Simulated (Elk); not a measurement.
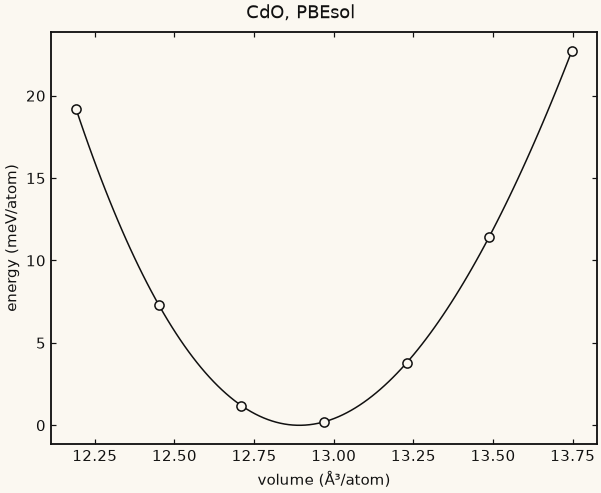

The figure shows the energy against volume for CdO, space group Fm-3m (No. 225).

Structure:
```
CELL_PARAMETERS angstrom
0.00000 2.34950 2.34950
2.34950 0.00000 2.34950
2.34950 2.34950 0.00000
ATOMIC_POSITIONS crystal
Cd 0.00000 0.00000 0.00000
O 0.50000 0.50000 0.50000
```

Calculation (Elk 11.2.3 (patched build)): all-electron LAPW DFT, no spin polarisation; energies at scaled volumes of the given cell, shape and fractions fixed, counted from the fit's minimum, third-order Birch-Murnaghan fit. Level: PBEsol.

k mesh 10×10×10; occupations Fermi–Dirac; smearing width 0.05 eV; potentials APW+lo converged; program settings rgkmax 10.

This calculation gives: equilibrium volume 12.89 Å³/atom and bulk modulus 145 GPa.

Now Cd is replaced by Mg on all its sites, which gives MgO in the same structure. The second calculation uses k mesh 11×11×11. Predict the effect.

The equilibrium volume falls from 12.89 to 9.36 Å³/atom (−27 %) and the bulk modulus rises from 145 to 157 GPa (+8.3 %).

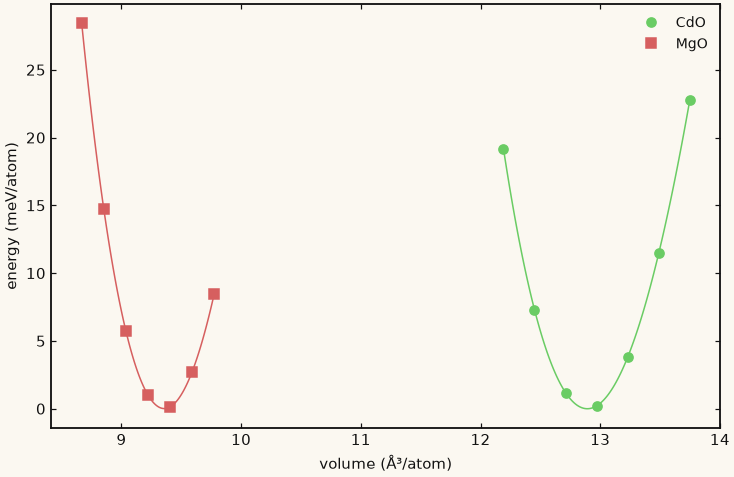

The two results together.

V0 and the bulk modulus come from third-order Birch–Murnaghan fits.

Of two timed runs behind this (PBEsol single point; inputs of 2 atoms), the shorter needed 2.8 min of wall time and the longer 3.7 min, on 4 threads of Arm Neoverse V1 or Arm Neoverse V2. Launch command: `OMP_NUM_THREADS=4 elk`. The hosts were shared with other jobs, which can slow a run.
